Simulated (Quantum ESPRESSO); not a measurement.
**SnS: relaxation of cell and atoms (part 1 of 2)**

SnS (4 atoms in the cell), computed with Kohn-Sham DFT of a periodic cell, rev-vdW-DF2, PseudoDojo 0.4.1 SR PBE standard, no spin polarisation (Quantum ESPRESSO 7.5).

The structure derives from an entry of the Crystallography Open Database.

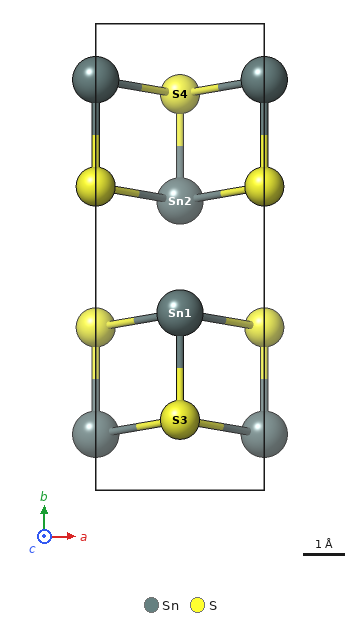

*The structure (ball-and-stick view of the cell 2 times as large as that of the calculation, set on its symmetry axes, along the c axis; atoms are numbered from 1 in the order of the input).*

## The input
```
&CONTROL
  calculation = 'vc-relax'
  prefix = 'pwscf'
  outdir = './tmp'
  pseudo_dir = './pseudo'
  tprnfor = .true.
  tstress = .true.
  disk_io = 'low'
  nstep = 40
  forc_conv_thr = 0.0004
  etot_conv_thr = 1d-05
/
&SYSTEM
  ibrav = 0
  A = 6.10320211
  nat = 4
  ntyp = 2
  ecutwfc = 72
  nbnd = 28
  input_dft = 'vdw-df2-b86r'
  occupations = 'smearing'
  smearing = 'fd'
  degauss = 0.00367493
/
&ELECTRONS
  conv_thr = 8d-10
  electron_maxstep = 120
  mixing_beta = 0.5
/
&IONS
  ion_dynamics = 'bfgs'
/
&CELL
  cell_dynamics = 'bfgs'
  press = 0
  press_conv_thr = 0.3
/
ATOMIC_SPECIES
Sn   118.7100 Sn.upf
S     32.0600 S.upf
CELL_PARAMETERS alat
   0.3398216154   -0.9404899095    0.0000000000
   0.3398216154    0.9404899095    0.0000000000
   0.0000000000    0.0000000000    0.6843948348
ATOMIC_POSITIONS alat
Sn     0.3398216154    0.7147723312    0.5132961261
Sn     0.3398216154   -0.7147723312    0.1710987087
S      0.3398216154    0.2840279527    0.5132961261
S      0.3398216154   -0.2840279527    0.1710987087
K_POINTS automatic
3 3 3 0 0 0
```

Run on 1 thread of Intel Xeon (Sapphire Rapids), 16 GiB of memory available, shared host.

Run as:
```bash
OMP_NUM_THREADS=1 pw.x -in pw.in > pw.out
```

## Output
```
This program is part of the open-source Quantum ESPRESSO suite
     for quantum simulation of materials; please cite
         "P. Giannozzi et al., J. Phys.:Condens. Matter 21 395502 (2009);
         "P. Giannozzi et al., J. Phys.:Condens. Matter 29 465901 (2017);
         "P. Giannozzi et al., J. Chem. Phys. 152 154105 (2020);
          URL
     in publications or presentations arising from this work. More details at

     IMPORTANT: XC functional enforced from input :
     Exchange-correlation= VDW-DF2-B86R
                           (   1   4  26   0   2   0   0)
     Any further DFT definition will be discarded
     Please, verify this is what you really want

     Message from routine setup:
     using ibrav=0 with symmetry is DISCOURAGED, use correct ibrav instead

     G-vector sticks info
     --------------------
     sticks:   dense  smooth     PW     G-vecs:    dense   smooth      PW
     Sum        1955    1955    565                55369    55369    8523

     Using Slab Decomposition

     bravais-lattice index     =            0
     lattice parameter (alat)  =      11.5334  a.u.
     unit-cell volume          =     671.1378 (a.u.)^3
     number of atoms/cell      =            4
     number of atomic types    =            2
     number of electrons       =        40.00
     number of Kohn-Sham states=           28
     kinetic-energy cutoff     =      72.0000  Ry
     charge density cutoff     =     288.0000  Ry
     scf convergence threshold =      8.0E-10
     mixing beta               =       0.5000
     number of iterations used =            8  plain     mixing
     energy convergence thresh.=      1.0E-05
     force convergence thresh. =      4.0E-04
     press convergence thresh. =      3.0E-01
     Exchange-correlation= VDW-DF2-B86R
                           (   1   4  26   0   2   0   0)
     nstep                     =           40

     celldm(1)=  11.533380  celldm(2)=   0.000000  celldm(3)=   0.000000
     celldm(4)=   0.000000  celldm(5)=   0.000000  celldm(6)=   0.000000

     crystal axes: (cart. coord. in units of alat)
               a(1) = (   0.339822  -0.940490   0.000000 )
               a(2) = (   0.339822   0.940490   0.000000 )
               a(3) = (   0.000000   0.000000   0.684395 )

     reciprocal axes: (cart. coord. in units 2 pi/alat)
               b(1) = (  1.471360 -0.531638  0.000000 )
               b(2) = (  1.471360  0.531638 -0.000000 )
               b(3) = ( -0.000000  0.000000  1.461145 )

     PseudoPot. # 1 for Sn read from file:
     Sn.upf
     Pseudo is Norm-conserving + core correction, Zval = 14.0
     Generated using ONCVPSP code by D. R. Hamann
     Using radial grid of 1628 points,  6 beta functions with:
                l(1) =   0
                l(2) =   0
                l(3) =   1
                l(4) =   1
                l(5) =   2
                l(6) =   2

     PseudoPot. # 2 for S  read from file:
     S.upf
     Pseudo is Norm-conserving + core correction, Zval =  6.0
     Generated using ONCVPSP code by D. R. Hamann
     Using radial grid of 1146 points,  6 beta functions with:
                l(1) =   0
                l(2) =   0
                l(3) =   1
                l(4) =   1
                l(5) =   2
                l(6) =   2

     atomic species   valence    mass     pseudopotential
     Sn               14.00   118.71000     Sn( 1.00)
     S                 6.00    32.06000     S ( 1.00)

      8 Sym. Ops., with inversion, found ( 4 have fractional translation)

   Cartesian axes

     site n.     atom                  positions (alat units)
         1        Sn     tau(   1) = (   0.3398216   0.7147723   0.5132961  )
         2        Sn     tau(   2) = (   0.3398216  -0.7147723   0.1710987  )
         3        S      tau(   3) = (   0.3398216   0.2840280   0.5132961  )
         4        S      tau(   4) = (   0.3398216  -0.2840280   0.1710987  )

     number of k points=     8  Fermi-Dirac smearing, width (Ry)=  0.0037
                       cart. coord. in units 2pi/alat
        k(    1) = (   0.0000000   0.0000000   0.0000000), wk =   0.0740741
        k(    2) = (   0.0000000   0.0000000   0.4870483), wk =   0.1481481
        k(    3) = (   0.4904534   0.1772126   0.0000000), wk =   0.2962963
        k(    4) = (   0.4904534   0.1772126   0.4870483), wk =   0.5925926
        k(    5) = (   0.9809068  -0.0000000   0.0000000), wk =   0.1481481
        k(    6) = (   0.9809068  -0.0000000   0.4870483), wk =   0.2962963
        k(    7) = (  -0.0000000  -0.3544252   0.0000000), wk =   0.1481481
        k(    8) = (  -0.0000000  -0.3544252   0.4870483), wk =   0.2962963

     Dense  grid:    55369 G-vectors     FFT dimensions: (  64,  64,  48)

     Initial potential from superposition of free atoms

     starting charge      39.9969, renormalised to      40.0000

     %%%%%%%%%%%%%%%%%%%%%%%%%%%%%%%%%%%%%%%%%%%%%%%%%%%%%%%%%%%%%%%%%%%%%%%%
     %                                                                      %
     % You are using vdW-DF, which was implemented by the Thonhauser group. %
     % Please cite the following two papers that made this development      %
     % possible and the two reviews that describe the various versions:     %
     %                                                                      %
     %   T. Thonhauser et al., PRL 115, 136402 (2015).                      %
     %   T. Thonhauser et al., PRB 76, 125112 (2007).                       %
     %   K. Berland et al., Rep. Prog. Phys. 78, 066501 (2015).             %
     %   D.C. Langreth et al., J. Phys.: Condens. Matter 21, 084203 (2009). %
     %                                                                      %
     % If you are calculating stress with vdW-DF, please also cite:         %
     %                                                                      %
     %   R. Sabatini et al., J. Phys.: Condens. Matter 24, 424209 (2012).   %
     %                                                                      %
     %%%%%%%%%%%%%%%%%%%%%%%%%%%%%%%%%%%%%%%%%%%%%%%%%%%%%%%%%%%%%%%%%%%%%%%%

     %%%%%%%%%%%%%%%%%%%%%%%%%%%%%%%%%%%%%%%%%%%%%%%%%%%%%%%%%%%%%%%%%%%%%%%%
     %                                                                      %
     %  vdW-DF NEWS:                                                        %
     %                                                                      %
     %  * vdW-DF3 is now available. DOI: 10.1021/acs.jctc.0c00471           %
     %    use with input_dft = 'vdW-DF3-opt1' or 'vdW-DF3-opt2'             %
     %                                                                      %
     %  * Unscreened and range-separated hybrid vdW-DF-cx functionals       %
     %    DOI: 10.1063/1.4986522 and 10.1088/1361-648X/ac2ad2               %
     %    use with input_dft = 'vdW-DF-cx0'    and 'vdW-DF-ahcx'            %
     %  * Unscreened and range-separated hybrid vdW-DF2-b86r functionals    %
     %    DOI: 10.1063/1.4986522 and DOI: 10.1103/PhysRevX.12.041003        %
     %    use with input_dft = 'vdW-DF2-br0' and 'vdW-DF2-ahbr'             %
     %                                                                      %
     %%%%%%%%%%%%%%%%%%%%%%%%%%%%%%%%%%%%%%%%%%%%%%%%%%%%%%%%%%%%%%%%%%%%%%%%

     Starting wfcs are   26 randomized atomic wfcs +    2 random wfcs

     Self-consistent Calculation

     iteration #  1     ecut=    72.00 Ry     beta= 0.50
     Davidson diagonalization with overlap
     ethr =  1.00E-02,  avg # of iterations =  5.6

     Threshold (ethr) on eigenvalues was too large:
     Diagonalizing with lowered threshold

     Davidson diagonalization with overlap
     ethr =  4.94E-04,  avg # of iterations =  1.8

     total energy              =    -359.42273647 Ry
     estimated scf accuracy    <       0.19322255 Ry

     iteration #  2     ecut=    72.00 Ry     beta= 0.50
     Davidson diagonalization with overlap
     ethr =  4.83E-04,  avg # of iterations =  2.0

     total energy              =    -359.47367194 Ry
     estimated scf accuracy    <       0.04142885 Ry

     iteration #  3     ecut=    72.00 Ry     beta= 0.50
     Davidson diagonalization with overlap
     ethr =  1.04E-04,  avg # of iterations =  3.1

     total energy              =    -359.48203309 Ry
     estimated scf accuracy    <       0.00284483 Ry

     iteration #  4     ecut=    72.00 Ry     beta= 0.50
     Davidson diagonalization with overlap
     ethr =  7.11E-06,  avg # of iterations =  5.6

     total energy              =    -359.48250245 Ry
     estimated scf accuracy    <       0.00063335 Ry

     iteration #  5     ecut=    72.00 Ry     beta= 0.50
     Davidson diagonalization with overlap
     ethr =  1.58E-06,  avg # of iterations =  2.4

     total energy              =    -359.48255346 Ry
     estimated scf accuracy    <       0.00000914 Ry

     iteration #  6     ecut=    72.00 Ry     beta= 0.50
     Davidson diagonalization with overlap
     ethr =  2.28E-08,  avg # of iterations =  3.4

     total energy              =    -359.48255720 Ry
     estimated scf accuracy    <       0.00000209 Ry

     iteration #  7     ecut=    72.00 Ry     beta= 0.50
     Davidson diagonalization with overlap
     ethr =  5.23E-09,  avg # of iterations =  2.1

     total energy              =    -359.48255780 Ry
     estimated scf accuracy    <       0.00000078 Ry

     iteration #  8     ecut=    72.00 Ry     beta= 0.50
     Davidson diagonalization with overlap
     ethr =  1.95E-09,  avg # of iterations =  2.0

     total energy              =    -359.48255790 Ry
     estimated scf accuracy    <       0.00000003 Ry

     iteration #  9     ecut=    72.00 Ry     beta= 0.50
     Davidson diagonalization with overlap
     ethr =  6.49E-11,  avg # of iterations =  3.6

     total energy              =    -359.48255791 Ry
     estimated scf accuracy    <          4.3E-09 Ry

     iteration # 10     ecut=    72.00 Ry     beta= 0.50
     Davidson diagonalization with overlap
     ethr =  1.07E-11,  avg # of iterations =  2.0

     End of self-consistent calculation

          k = 0.0000 0.0000 0.0000 (  6931 PWs)   bands (ev):

   -13.3872 -13.3810 -13.3781 -13.3575 -13.3521 -13.3520 -13.3344 -13.3295
   -13.3221 -13.2920  -5.4646  -3.7677   1.9794   2.2806   3.4761   4.5040
     4.9368   5.7747   6.2571   7.3717  11.7764  11.8237  11.9823  12.2671
    12.9747  13.5774  13.5965  14.3162

          k = 0.0000 0.0000 0.4870 (  6951 PWs)   bands (ev):

   -13.3780 -13.3761 -13.3658 -13.3640 -13.3634 -13.3392 -13.3370 -13.3230
   -13.3197 -13.3087  -4.9100  -3.9571   0.9206   1.5430   3.6535   5.1067
     5.6266   6.2320   7.0618   7.1764   9.8754  10.0199  10.0528  10.9358
    12.8985  13.1841  14.8623  16.5134

          k = 0.4905 0.1772 0.0000 (  6930 PWs)   bands (ev):

   -13.3805 -13.3747 -13.3707 -13.3655 -13.3550 -13.3417 -13.3403 -13.3293
   -13.3196 -13.2959  -4.8663  -3.9393   0.4366   1.4671   4.1406   5.3535
     5.7911   6.4427   7.0435   7.4769   9.2604   9.9752  10.5397  11.2036
    11.7572  13.2496  15.0369  15.5377

          k = 0.4905 0.1772 0.4870 (  6910 PWs)   bands (ev):

   -13.3798 -13.3742 -13.3720 -13.3640 -13.3587 -13.3421 -13.3308 -13.3243
   -13.3212 -13.3042  -4.4405  -3.9271   0.9939   1.6233   3.3556   4.4738
     4.6710   5.2781   6.0668   6.5476  10.4752  10.8093  11.2688  12.0727
    12.8823  13.8932  14.9741  15.6989

          k = 0.9809-0.0000 0.0000 (  6932 PWs)   bands (ev):

   -13.3764 -13.3728 -13.3726 -13.3633 -13.3548 -13.3481 -13.3404 -13.3281
   -13.3152 -13.3005  -4.6937  -4.1200  -0.1537   1.9352   5.0538   5.6031
     6.0148   6.1975   6.4527   7.6357   9.4016   9.5440   9.6383  10.8356
    11.7975  13.6890  14.5058  15.9701

          k = 0.9809-0.0000 0.4870 (  6917 PWs)   bands (ev):

   -13.3785 -13.3763 -13.3703 -13.3629 -13.3579 -13.3451 -13.3362 -13.3223
   -13.3159 -13.3050  -4.3298  -4.0047   0.5041   1.6686   3.2937   4.4471
     5.0740   6.0189   6.3995   6.8575   8.8657  10.9414  11.7054  11.9557
    13.1580  13.5048  13.9617  14.2788

          k =-0.0000-0.3544 0.0000 (  6933 PWs)   bands (ev):

   -13.3859 -13.3808 -13.3694 -13.3614 -13.3513 -13.3482 -13.3395 -13.3347
   -13.3118 -13.3010  -5.2808  -4.0487   0.8014   3.2620   4.6323   4.7575
     4.9569   5.8981   6.1739   7.3816   9.6007  11.3921  11.6631  12.1872
    13.0205  13.3908  14.0868  14.6049

          k =-0.0000-0.3544 0.4870 (  6926 PWs)   bands (ev):

   -13.3801 -13.3759 -13.3652 -13.3634 -13.3586 -13.3501 -13.3307 -13.3234
   -13.3172 -13.3086  -4.7758  -4.0534   0.2692   1.3041   4.9909   5.3878
     5.9135   6.4070   6.7189   7.7420   8.8668  10.3510  10.5074  11.1988
    11.2732  12.5622  15.1000  15.7280

     the Fermi energy is     8.2883 ev
```

Cost: the rev-vdW-DF2 cell relaxation behind this (4 atoms in its input) took 9.1 min of wall time on one thread of Intel Xeon Platinum 8488C (Sapphire Rapids). The machine was shared, so the time is rough.
